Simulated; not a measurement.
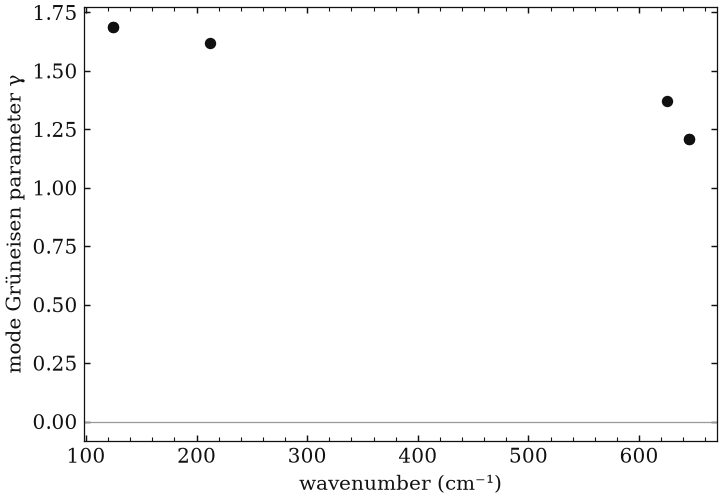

**Figure.** Mode Grüneisen parameters against frequency for Ta₂C, space group P-3m1 (No. 164).

They run from 1.21 to 1.69; none is negative, so every mode shown stiffens under compression.

Computed with an electronic-structure code: mode Grüneisen parameters, minus d ln(frequency) over d ln(volume), from cells at 0.98 and 1.02 times the rest volume with shape and atoms relaxed, modes matched by rank; plane waves with PAW datasets, Γ-centred k mesh. Level: PBE, no spin polarisation.

wave cutoff 420 eV; k mesh 18×18×8; occupations Fermi–Dirac; smearing width 0.15 eV; phonon method linear response; q mesh 1×1×1.

Starting cell:
```yaml
crystal:
  lattice:
    - [3.12286, 0.00000, 0.00000]
    - [-1.56143, 2.70448, 0.00000]
    - [0.00000, 0.00000, 4.96084]
  atoms:
    - { symbol: Ta, position: [0.33333, 0.66667, 0.25263] }
    - { symbol: Ta, position: [0.66667, 0.33333, 0.74737] }
    - { symbol: C, position: [0.00000, 0.00000, 0.00000] }
```

Note: metal sensitive to the k mesh.

Time and hardware: 6 timed runs behind this needed 44 s to 3.7 min of wall time each (median 2.2 min), on one thread of Intel Xeon Platinum 8488C (Sapphire Rapids). The hosts were shared, and the program was a development build.
